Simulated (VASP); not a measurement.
VSe (space group P6_3/mmc, No. 194): an entry of the Crystallography Open Database, as set up for an electronic-structure calculation.

```
Se V
1.0
     3.58200    0.00000    0.00000
    -1.79100    3.10210    0.00000
     0.00000    0.00000    5.99200
Se V
2 2
Cartesian
  1.7910 1.0340 4.4940
  0.0000 2.0681 1.4980
  0.0000 0.0000 2.9960
  0.0000 0.0000 0.0000
```

Bonds are taken as Se–V below 2.9 Å. The graph is simplified in the usual way: terminal and isolated atoms are pruned, two-connected atoms become edges.

Derive the underlying net.

The result is a binodal (6,6)-connected, three-periodic net: Se is a 6-connected node; V is a 6-connected node, in the ratio 1:1. It is the nia net, known from NiAs. It is a single net, without interpenetration.

```csv
node,links,point symbol,coordination sequence
Se,6,4^9.6^6,6 18 42 74 114 162 222 290 366 450
V,6,4^12.6^3,6 20 42 74 114 164 222 290 366 452
```

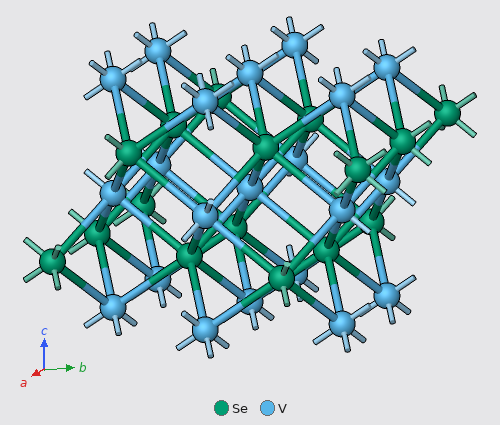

Nodes are coloured by topological kind. Edges to nodes outside the piece are drawn as stubs.

Cost: the PBE single point behind this (4 atoms in its input) took 2.2 min of wall time on one MPI rank of Intel Xeon Platinum 8488C (Sapphire Rapids). The command was `mpirun -np 1 vasp_std > vasp.out`. The host was shared, so the time is rough.
